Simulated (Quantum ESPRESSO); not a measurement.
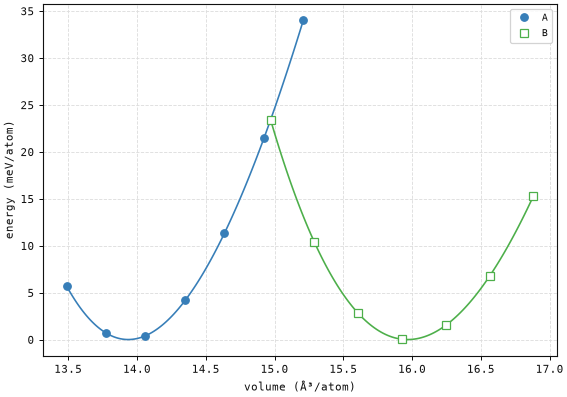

The figure compares two calculations of the energy against volume, each curve from its own zero. The first is for YbO, space group Fm-3m (No. 225).

The cell holds 2 atoms.

Calculation (Quantum ESPRESSO 7.5): plane-wave DFT, collinear spins; energies at scaled volumes of the given cell, shape and fractions fixed, counted from the fit's minimum, third-order Birch-Murnaghan fit. Level: PBE, collinear spin.

k mesh 9×9×9; occupations Fermi–Dirac; smearing width 0.05 eV; potentials SSSP 1.3 efficiency PBE; wave cutoff 748.3 eV; density cutoff 5987 eV.

In the second, Yb is replaced by Sm on all its sites, which gives SmO in the same structure.

### Which of A and B is the second calculation, and what did the change do?

B. The equilibrium volume rises from 13.94 to 15.97 Å³/atom (+15 %) and the bulk modulus falls from 117 to 105 GPa (−10 %).

For SmO, limits of the calculation: may lie on a higher state.

V0 and the bulk modulus come from third-order Birch–Murnaghan fits.

Of two timed runs behind this (PBE equation of state; inputs of 2 atoms), the shorter took 13 min of wall time and the longer 14 min, on one thread of Arm Neoverse V1. Launch command: `OMP_NUM_THREADS=1 pw.x -in pw.in > pw.out`. The hosts were shared, so the times are rough.
